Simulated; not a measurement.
**Ti$_{3}$O: geometry relaxation (part 2 of 2)**

Ti$_{3}$O (P6₃/mcm, 8 atoms in the cell); DFT r2SCAN, scalar-relativistic, plane waves, PAW, no spin polarisation; cutoff 500 eV, 12×12×8 k-mesh, Gaussian smearing of 0.1 eV. The structure derives from a Materials Project entry. It belongs to a series of runs on one base structure; here: volume × 0.94, shape and atoms relaxed.

Geometry of the input (Å; fractional positions):
```
5.0170  0.0000  0.0000
-2.5085  4.3449  0.0000
0.0000  0.0000  4.7680
Ti 0.0000  0.6702  0.7500
Ti 0.0000  0.3298  0.2500
Ti 0.6702  0.0000  0.7500
Ti 0.6702  0.6702  0.2500
Ti 0.3298  0.3298  0.7500
Ti 0.3298  0.0000  0.2500
O  0.0000  0.0000  0.5000
O  0.0000  0.0000  0.0000
```

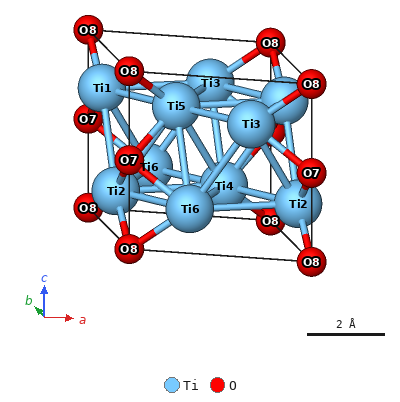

Figure 1. The geometry at step 2 of the log (ball-and-stick view of the cell of the calculation, seen slightly off an axis; atoms are numbered from 1 in the order of the input).

**Log, continued**
```
SCF iter   1: F=—  HF=-16169.400119 eV  |F-HF|=—  |Δ(HF+E_count)|=         —  Δρ=5.43e-5  dr2=8.66e-8  dr2_τ=9.69e-8  ethr=1.07e-6  ⟨swp⟩=3.0  Hψ=29197  notcnv=0
eigensolver tolerance schedule: the retry pair's looser diagonalisation over-reported the residual by 10336.46 of it (diagonalisation noise at an unbounded share of the residual, at the tolerance the schedule requests for it); recorded, not acted on — ethr = c·dr2/N_el stays at c = 1.0e-1
preconditioner: auto → Kerker (q_TF=auto, 2.633 Å⁻¹)  [metal: Δε(μ)=0.041 eV  Ē_g=5.092 eV  σ=0.100 eV  W_gap=0.23  n_scr=28 (ndim 8)  ℏωp=20.6 eV  f_vac=0.000  D(μ)=4.52/eV (n_scr^D=28)]
SCF iter   2: F=—  HF=-16169.400125 eV  |F-HF|=—  |Δ(HF+E_count)|=   6.26e-6  Δρ=2.75e-5  dr2=2.68e-8  dr2_τ=2.68e-7  ethr=1.03e-10  ⟨swp⟩=3.0  Hψ=7790  notcnv=0
SCF iter   3: F=—  HF=-16169.400128 eV  |F-HF|=—  |Δ(HF+E_count)|=   2.67e-6  Δρ=2.08e-6  dr2=2.06e-9  dr2_τ=9.38e-10  ethr=3.19e-11  ⟨swp⟩=2.0  Hψ=8329  notcnv=0
SCF iter   4: F=—  HF=-16169.400128 eV  |F-HF|=—  |Δ(HF+E_count)|=   4.54e-9  Δρ=7.08e-7  dr2=4.53e-10  dr2_τ=9.45e-11  ethr=1.00e-12  ⟨swp⟩=7.0  Hψ=16769  notcnv=0
SCF iter   5: F=-16169.400128 eV  HF=-16169.400128 eV  |F-HF|=1.82e-12  |Δ(HF+E_count)|=  4.80e-10  Δρ=2.06e-7  dr2=5.53e-11  dr2_τ=5.76e-12  ethr=1.00e-12  ⟨swp⟩=3.9  Hψ=14140  notcnv=0
SCF 4 converged in 5 iterations: F = -16169.400128 eV  dr2 = 5.53e-11
relax step   4: F+E_penalty+E_count = -16169.40012758 eV  Δ(F+E_penalty+E_count) = -1.595e-5 eV  max|allowed force component| = 4.876e-4 eV/Å  Δτ_max = 0.0000 Å  P = +10.615 GPa  Ω = 103.935 Å³  fix = [volume]  reactions: volume +10.615 GPa  stress off target by 1.69e-2 GPa on what of the cell is left free  SCF on the basis re-selected at this cell (its energy is not comparable with the rows above)  (5 SCF iters)
basis re-selected at this cell: Δ(F+E_penalty+E_count) = -1.595e-5 eV, ΔP = +0.000 GPa vs the last step (what re-selecting the basis moved, of the pressure what is left beyond the Pulay correction that the steps carried, after the strain that the cell walked since its last selection, with what the two solves' SCF thresholds leave and, on support functions, any second-order correction that the steps lacked; it is no measure of the basis error at this ecutwfc). This SCF's stress stands 1.69e-2 GPa from its target on what of the cell is left free (relax.cell.stress_tol is 1.00e-1 GPa) and its largest allowed force component is 4.88e-4 eV/Å (relax.f_tol is 1.00e-2 eV/Å): within both
SCF converged after 5 iterations
Free energy (F): -16169.400128 eV
Harris-Foulkes:  -16169.400128 eV  (|F-HF|=1.82e-12)
Internal energy: -16169.377531 eV  (E = F + TS)
E sigma→0 (E₀):  -16169.388829 eV
Entropy (-TS):   -0.022596 eV (-2.825 meV/atom)
Fermi energy:    15.375936 eV
--- Per-component energies (eV) ---
  E_band       = -891.078947
  E_kinetic    = 2007.635764
  E_local      = -5322.861270  (includes V_loc(G=0)·N_el)
  E_nonlocal   = 137.351094
  E_hartree    = 2196.248644
  E_xc         = -711.248553
  E_vxc        = -1017.420074  (∫ρ·V_xc dr)
  E_paw        = -6661.994324  (= ΣΔE_a)
  E_vpaw       = -1156.348110  (= ΣTr[D̂ρ^β])
  E_aug_tail   = 0.002458  (compensation charges beyond the density's cutoff)
  E_vtau       = 68.064017  (kinetic-family band-sum trace: ∫τ·v_τ [+ j·A + Jᵃ·Aᵃ] dr)
  E_ewald      = -7812.926719
  E_core_change = -1.584625  (= ΣΔE_core)
  E_smearing   = -0.022596  (= −TS)
  E_closure    = 0.000000  (closes the sum)
  Σ components = -16169.400128   (vs F -16169.400128, Δ=0.00e0)
--- Forces (eV/Å), atoms counted from 1 ---
  atom   1  Ti     0.00024381    -0.00042230     0.00000000
  atom   2  Ti    -0.00024381     0.00042230     0.00000000
  atom   3  Ti    -0.00048763     0.00000000     0.00000000
  atom   4  Ti    -0.00024381    -0.00042230     0.00000000
  atom   5  Ti     0.00024381     0.00042230     0.00000000
  atom   6  Ti     0.00048763     0.00000000     0.00000000
  atom   7  O      0.00000000    -0.00000000     0.00000000
  atom   8  O      0.00000000    -0.00000000    -0.00000000
  max |Σ_I F_I| component: 3.70e-17 eV/Å
--- Stress (GPa, compression-positive) ---
       10.623397       0.000000       0.000000
       -0.000000      10.623397       0.000000
        0.000000       0.000000      10.598098
  P = ⅓ Tr σ = 10.6150 GPa (106.150 kbar)
--- Band table (eV; the first three rows and the last of 95) ---
  k-point 0: bands = ["-44.1940", "-44.0622", "-44.0240", "-44.0240", "-44.0177", "-44.0177", "-19.9015", "-19.8430", "-19.4312", "-19.4312", "-19.4295", "-19.3965", "-19.3965", "-19.3856", "-19.3705", "-19.3705", "-19.3201", "-19.3201", "-19.1829", "-19.0921", "-19.0202", "-19.0202", "-18.9420", "-18.9420", "-7.5526", "-6.7869", "5.6165", "7.3502", "7.3502", "7.6069", "7.6069", "9.8232", "10.0808", "13.2129", "13.4359", "13.4430", "13.4430", "13.9039", "14.4023", "14.4161", "14.4161", "15.1455", "15.1455", "15.5207", "16.2307", "16.2307", "16.6707", "16.8302", "16.8302", "17.0330", "17.0330"]
  k-point 1: bands = ["-44.1891", "-44.0673", "-44.0238", "-44.0238", "-44.0179", "-44.0179", "-19.8752", "-19.8296", "-19.4713", "-19.4713", "-19.4634", "-19.4634", "-19.4428", "-19.3780", "-19.3028", "-19.3028", "-19.2803", "-19.2803", "-19.1907", "-19.1225", "-19.0167", "-19.0167", "-18.9444", "-18.9444", "-7.5235", "-6.8166", "5.7455", "7.3496", "7.3496", "7.5853", "7.5853", "9.6696", "10.1123", "13.0905", "13.4841", "13.5157", "13.5157", "13.9161", "14.4567", "14.4692", "14.4692", "15.0833", "15.0833", "15.5195", "16.1350", "16.1350", "16.6582", "16.8621", "16.8621", "17.1465", "17.1465"]
  k-point 2: bands = ["-44.1749", "-44.0817", "-44.0231", "-44.0231", "-44.0186", "-44.0186", "-19.8024", "-19.7920", "-19.5300", "-19.5300", "-19.5289", "-19.5289", "-19.4775", "-19.3563", "-19.2353", "-19.2353", "-19.2229", "-19.2229", "-19.2130", "-19.2083", "-19.0068", "-19.0068", "-18.9516", "-18.9516", "-7.4409", "-6.9009", "6.1217", "7.3520", "7.3520", "7.5298", "7.5298", "9.0906", "10.4047", "12.7265", "13.6120", "13.7182", "13.7182", "13.9418", "14.6130", "14.6244", "14.6244", "14.9076", "14.9076", "15.4729", "15.8784", "15.8784", "16.6434", "17.0329", "17.0329", "17.2785", "17.2785"]
  k-point 94: bands = ["-44.0640", "-44.0640", "-44.0534", "-44.0534", "-44.0534", "-44.0534", "-19.8225", "-19.8225", "-19.5495", "-19.5495", "-19.5495", "-19.5495", "-19.2884", "-19.2884", "-19.2339", "-19.2339", "-19.2339", "-19.2339", "-19.1060", "-19.1060", "-19.1060", "-19.1060", "-19.0116", "-19.0116", "-7.1703", "-7.1703", "7.3476", "7.3476", "7.3476", "7.3476", "7.6090", "7.6090", "12.8096", "12.8096", "12.8096", "12.8096", "14.1074", "14.1074", "14.1725", "14.1725", "14.1725", "14.1725", "15.8603", "15.8603", "16.1145", "16.1145", "16.1145", "16.1145", "17.0142", "17.0142", "17.8184"]
--- Relaxed structure (3 steps of the walk, 3 accepted, 1 SCFs on fresh bases) ---
  F+E_penalty+E_count = -16169.40012758 eV   max|allowed force component| = 4.876e-4 eV/Å   (the final SCF, on the basis selected at the relaxed cell)
  cell:  # Å, volume = 103.9346 Å³
    - [5.010291103049795, 0.0, 0.0]
    - [-2.5051455515248975, 4.339039375596279, 0.0]
    - [0.0, 0.0, 4.780831753633267]
  atoms:
    - { symbol: Ti, position: [1.1102230246251565e-16, 0.6685894045346815, 0.75] }
    - { symbol: Ti, position: [2.7755575615628914e-17, 0.33141059546531876, 0.25] }
    - { symbol: Ti, position: [0.6685894045346813, -3.119190107982042e-21, 0.75] }
    - { symbol: Ti, position: [0.6685894045346814, 0.6685894045346815, 0.25] }
    - { symbol: Ti, position: [0.3314105954653187, 0.33141059546531876, 0.75] }
    - { symbol: Ti, position: [0.3314105954653187, -3.119190107982042e-21, 0.25] }
    - { symbol: O, position: [-3.937776527242904e-20, -3.1191901079820352e-21, 0.5] }
    - { symbol: O, position: [-3.9377765272429044e-20, -3.119190107982037e-21, 0.0] }
```

**Trajectory as extended XYZ (Å, eV, eV/Å), 4 frames, from step=1 to step=4**
```
8
Lattice="5.0170 0.0000 0.0000 -2.5085 4.3449 0.0000 0.0000 0.0000 4.7680" Properties=species:S:1:pos:R:3:forces:R:3 step=1 energy=-16169.39401 pressure_GPa=11.23
Ti   -1.6811    2.9118    3.5760    0.1241  -0.2149   0.0000
Ti   -0.8274    1.4331    1.1920   -0.1241   0.2149   0.0000
Ti    3.3622    0.0000    3.5760   -0.2481   0.0000   0.0000
Ti    1.6811    2.9118    1.1920   -0.1241  -0.2149   0.0000
Ti    0.8274    1.4331    3.5760    0.1241   0.2149   0.0000
Ti    1.6548    0.0000    1.1920    0.2481   0.0000   0.0000
O     0.0000    0.0000    2.3840    0.0000   0.0000   0.0000
O     0.0000    0.0000    0.0000    0.0000   0.0000   0.0000
8
Lattice="5.0116 0.0000 0.0000 -2.5058 4.3401 0.0000 0.0000 0.0000 4.7784" Properties=species:S:1:pos:R:3:forces:R:3 step=2 energy=-16169.40005 pressure_GPa=10.58
Ti   -1.6750    2.9012    3.5838   -0.0116   0.0201   0.0000
Ti   -0.8308    1.4389    1.1946    0.0116  -0.0201   0.0000
Ti    3.3500    0.0000    3.5838    0.0233   0.0000   0.0000
Ti    1.6750    2.9012    1.1946    0.0116   0.0201   0.0000
Ti    0.8308    1.4389    3.5838   -0.0116  -0.0201   0.0000
Ti    1.6615    0.0000    1.1946   -0.0233   0.0000   0.0000
O     0.0000    0.0000    2.3892    0.0000   0.0000   0.0000
O     0.0000    0.0000    0.0000    0.0000   0.0000   0.0000
8
Lattice="5.0103 0.0000 0.0000 -2.5051 4.3390 0.0000 0.0000 0.0000 4.7808" Properties=species:S:1:pos:R:3:forces:R:3 step=3 energy=-16169.40011 pressure_GPa=10.61
Ti   -1.6749    2.9010    3.5856    0.0002  -0.0003   0.0000
Ti   -0.8302    1.4380    1.1952   -0.0002   0.0003   0.0000
Ti    3.3498    0.0000    3.5856   -0.0004   0.0000   0.0000
Ti    1.6749    2.9010    1.1952   -0.0002  -0.0003   0.0000
Ti    0.8302    1.4380    3.5856    0.0002   0.0003   0.0000
Ti    1.6605    0.0000    1.1952    0.0004   0.0000   0.0000
O     0.0000    0.0000    2.3904    0.0000   0.0000   0.0000
O     0.0000    0.0000    0.0000    0.0000   0.0000   0.0000
8
Lattice="5.0103 0.0000 0.0000 -2.5051 4.3390 0.0000 0.0000 0.0000 4.7808" Properties=species:S:1:pos:R:3:forces:R:3 step=4 energy=-16169.40013 pressure_GPa=10.61
Ti   -1.6749    2.9010    3.5856    0.0002  -0.0004   0.0000
Ti   -0.8302    1.4380    1.1952   -0.0002   0.0004   0.0000
Ti    3.3498    0.0000    3.5856   -0.0005   0.0000   0.0000
Ti    1.6749    2.9010    1.1952   -0.0002  -0.0004   0.0000
Ti    0.8302    1.4380    3.5856    0.0002   0.0004   0.0000
Ti    1.6605    0.0000    1.1952    0.0005   0.0000   0.0000
O     0.0000    0.0000    2.3904    0.0000   0.0000   0.0000
O     0.0000    0.0000    0.0000    0.0000   0.0000   0.0000
```

**Results in brief**

```tsv
quantity	value
outcome	converged
space group (tolerance 0.01 Å)	P6₃/mcm (193)
electrons treated	84
free energy	−16169.4001 eV
Fermi energy	15.376 eV
gap on the k-point mesh	none (metallic)
pressure	10.61 GPa
final volume	103.93 Å³
largest force (length of the vector) at the end	under 0.001 eV/Å
final cell	a = 5.010 Å, b = 5.010 Å, c = 4.781 Å, α = 90.00°, β = 90.00°, γ = 120.00°
hardware	2 threads of Intel Xeon (Granite Rapids), 192 GiB of memory available, shared host
wall time	59 s (CPU time 1.9 min)
peak memory	0.98 GiB
```

**Remarks**

The cell is under a pressure of 10.6 GPa at this level, so it is not at its volume of zero pressure.
